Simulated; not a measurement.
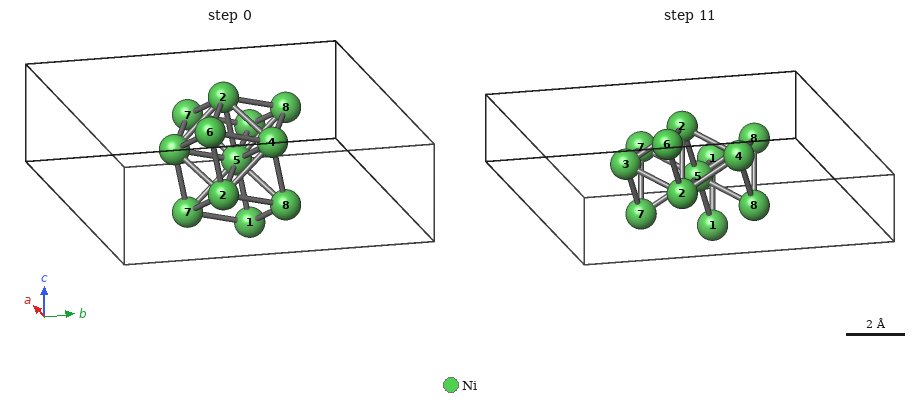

The structure of a wire of composition Ni before (left) and after (right) a relaxation, at one scale.

The picture is a ball-and-stick view of the cell of the calculation, with the vacuum cut short, seen from a free direction.

Case: wire along [0 0 1], 8 atoms a period.

All numbers below come from DFT PBE, scalar-relativistic, plane waves, PAW.

Input
```yaml
crystal:
  lattice:
    - [14.3, 0.0, 0.0]
    - [0.0, 12.8, 0.0]
    - [0.0, 0.0, 3.5184756903]
  atoms:
    - { symbol: Ni, position: [0.3154645617, 0.5, 0.0], spin: 0.75 }
    - { symbol: Ni, position: [0.5615118128, 0.5, 0.0], spin: 0.75 }
    - { symbol: Ni, position: [0.5615118128, 0.3625595433, 0.5], spin: 0.75 }
    - { symbol: Ni, position: [0.5615118128, 0.6374404567, 0.5], spin: 0.75 }
    - { symbol: Ni, position: [0.4384881872, 0.5, 0.5], spin: 0.75 }
    - { symbol: Ni, position: [0.6845354383, 0.5, 0.5], spin: 0.75 }
    - { symbol: Ni, position: [0.4384881872, 0.3625595433, 0.0], spin: 0.75 }
    - { symbol: Ni, position: [0.4384881872, 0.6374404567, 0.0], spin: 0.75 }
basis:
  ecutwfc: 420
kpoints:
  mp_grid: { grid: [1, 1, 15] }
hamiltonian:
  xc: pbe
scf:
  occupations: { method: gaussian, width: 0.05 }
output:
  forces: true
  stress: true
  eigenvalues: true
  populations: true
  write_density: true
  write_potential: true
  elf: true
  volumetric_format: npy
magnetization:
  spin_polarized: true
relax:
  adjacent_minimum: "off"
  f_tol: 0.02
  max_steps: 45
  cell: { fix: [a, b, alpha, beta, gamma], stress_tol: 0.03 }
```

Run as
```bash
dft run input.yaml --threads 4 --pin off --max-ram 11264MiB --backend cpu --events-out ev --progress --plain --runs-dir out
```

What changed between the two?

After 10 accepted moves (11 points after the start) the energy has fallen by 2.305 eV per cell of the calculation. Largest force component: 1.3 eV/Å at the start, 0.0058 eV/Å at the end. The SCF was repeated once at an unchanged geometry on a basis and grid sized afresh for the cell, which shifted the energy by 13.2 meV per cell of the calculation at most. The largest moves relative to the structure's centre, 0.39 Å, are those of Ni1 and Ni6. Along the periodic axis the drawn cell goes c 3.518 → 2.423 Å (−31.1 %). Among the contacts that change: Ni1–Ni1 3.518 → 2.423 Å, Ni2–Ni7 2.488 → 2.897 Å, Ni1–Ni7 2.488 → 2.845 Å, Ni1–Ni5 2.488 → 2.328 Å. Bond angles that change, for instance: Ni4–Ni8–Ni4 90.0° → 60.9°, Ni5–Ni8–Ni5 90.0° → 61.6°, Ni2–Ni6–Ni2 90.0° → 62.7°.

Limits of the set-up: the k-point mesh may be coarse for a cell with partly filled bands.

Cost: a run of the PBE cell relaxation behind this (8 atoms in its input) needed 6.5 min (wall time) on 4 threads of Arm Neoverse V2, with a peak memory of 1.8 GiB. The host was shared with other jobs. The program was a development build.
